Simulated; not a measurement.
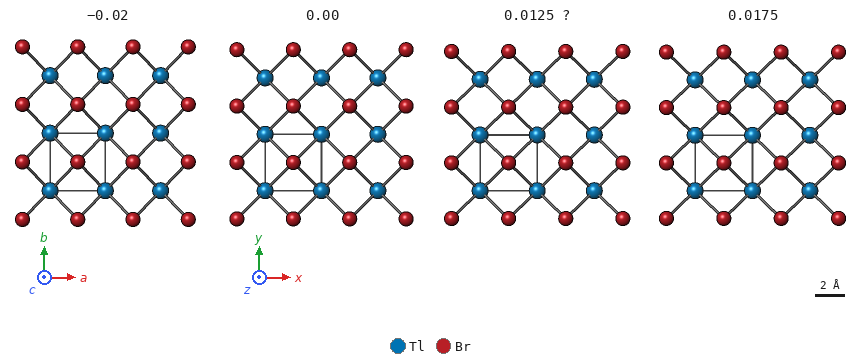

Energy scan for a crystal of TlBr (Pm-3m), in which the cell is strained along x and oppositely along y, with the atoms kept at their fractional coordinates. x, y and z are the Cartesian axes of the input. The picture is a ball-and-stick view of the cell of the calculation, repeated 2 × 2 × 2 with one cell outlined, seen along the c axis.

Level of theory: DFT r2SCAN, scalar-relativistic, plane waves, PAW. Settings: plane-wave cutoff 500 eV; k-point mesh 8 × 8 × 8; occupations gaussian; smearing width 0.05 eV; no spin polarisation. Energies (free energies at the smearing named) are counted from the cell as listed in its source, which wasn't relaxed.

```tsv
strain	energy change (meV/atom)
−0.0200	2.14
−0.0100	0.53
0.0000	0.00
0.0050	0.13
0.0125	?
0.0150	1.20
0.0175	1.63
```

One row is withheld. What is its energy?

A straight line between the two neighbours gives 0.93 meV/atom. A cubic through the four nearest rows (0.0000, 0.0050, 0.0150, 0.0175) gives, with Lagrange weights, (−0.0714)(0.00) + (0.2500)(0.13) + (1.2500)(1.20) + (−0.4286)(1.63) = 0.83 meV/atom. The calculation gives 0.83 meV/atom, so the cubic is right to the digits shown and the straight line 0.10 meV/atom too high, as the curve bends upwards here.

The whole profile:

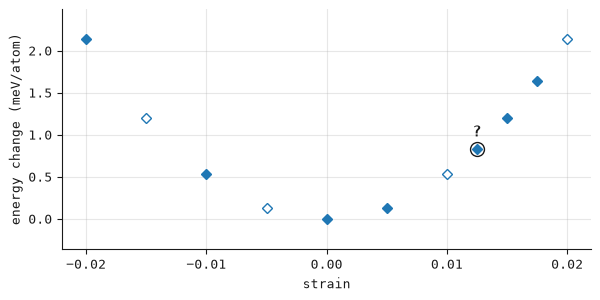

Timing: 7 of the runs behind this (r2SCAN single point; inputs of 2 atoms) took 3.2 to 11 s of wall time each (median 7.2 s), on one thread (processor not recorded). The program was a development build.
